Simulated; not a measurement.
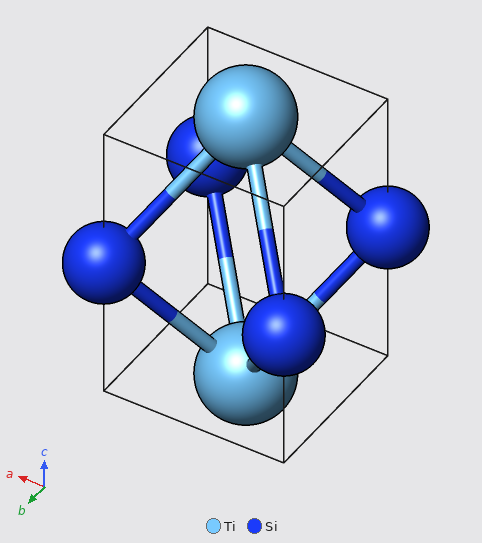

Structure drawing (ball-and-stick), viewed from a general direction. One simulation cell is framed, with atoms on its boundary repeated.

Input used:
```yaml
crystal:
  lattice:
    - [1.76169266, -2.05409528, 0.0]
    - [1.76169266, 2.05409528, 0.0]
    - [0.0, 0.0, 3.68981598]
  atoms:
    - { symbol: Ti, position: [0.5, 0.5, 0.0] }
    - { symbol: Si, position: [0.0, 0.0, 0.5] }
basis:
  ecutwfc: 500
kpoints:
  mp_grid: { grid: [18, 18, 12] }
hamiltonian:
  xc: r2scan
scf:
  occupations: { method: gaussian, width: 0.15 }
output:
  forces: true
  stress: true
  eigenvalues: true
```
Run as:
```sh
dft run input.yaml --threads 1 --pin off --max-ram 2560MiB --backend cpu --events-out ev --progress --plain --runs-dir out
```

Results below were computed with DFT r2SCAN, scalar-relativistic, plane waves, PAW; the settings were 500 eV cutoff, an 18×18×12 grid in reciprocal space, Gaussian smearing of 0.15 eV, no spin polarisation.

Question: What does the calculation say: metal or gapped?

Answer: No gap: in this calculation bands cross the Fermi level.

Question: What is the computed pressure?

Answer: The computed pressure is 13.1 GPa (compressed: it would expand). The stress isn't hydrostatic: its largest component is 15.9 GPa in size.

Origin of the cell: a structure listed in the Materials Project. The cell was then strained or its atoms displaced on purpose. It was the input of a calculation with the program.

At this level of theory the run's own cell isn't at rest (compressed, at 13 GPa), so its distances can differ from those at equilibrium, the more so the softer the solid.

Run time: the r2SCAN single point behind this (2 atoms in its input) took 28 s of wall time on one thread of Intel Xeon Platinum 8259CL (Skylake/Cascade Lake), with a peak memory of 0.62 GiB. The host was shared, so the time is rough. The program was a development build.
